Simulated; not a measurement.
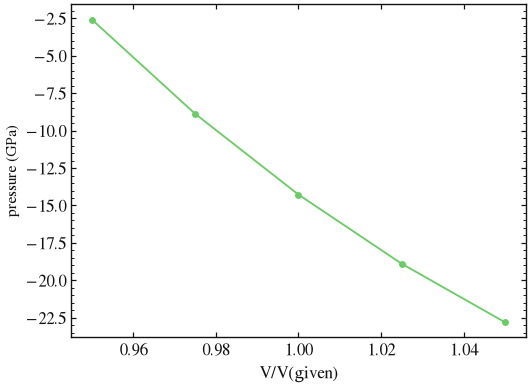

The plot gives the computed pressure against V/V(given) for Co, space group P6_3/mmc (No. 194).

Starting cell:
```yaml
crystal:
  lattice:
    - [2.47200, 0.00000, 0.00000]
    - [-1.23600, 2.14081, 0.00000]
    - [0.00000, 0.00000, 4.02114]
  atoms:
    - { symbol: Co, position: [0.33333, 0.66667, 0.25000] }
    - { symbol: Co, position: [0.66667, 0.33333, 0.75000] }
```

Computed with an electronic-structure code: periodic Kohn-Sham DFT of a crystal at fixed atoms, scaled to the stated factor times the given cell; pressure positive in compression. Level: LDA, collinear spin. The state reached is ferromagnetic.

| setting | value |
| --- | --- |
| method | frozen-core PAW |
| relativity | scalar |
| k mesh | 17×17×9 |
| occupations | Fermi–Dirac |
| smearing width | 0.03 eV |
| wave cutoff | 420 eV |
| PAW set | soft_2 |

V(given) is 10.64 Å³/atom.

Question: What does the pressure do across the range?

Answer: It falls from −2.6 GPa at V/V(given) 0.950 to −22.8 GPa at 1.050.

Caveats: PAW files made with PBE; no gap: field gradients move with the k mesh; the volumes run don't bracket the minimum of the energy, so any equilibrium value is extrapolated; the moment on Co can depend on the start; the atomic fractions, and in a volume scan the shape, are frozen while scaling, which makes layered, chain and framework solids too stiff.

Timing: 5 timed runs behind this (inputs of 2 atoms) took 9.9 to 23 s of wall time each (median 11 s), on one thread (processor not recorded). Launch command: `dft run input.yaml --threads 1 --pin off --max-ram 3072MiB --backend cpu --events-out ev --progress --plain --runs-dir out`. The program was a development build.
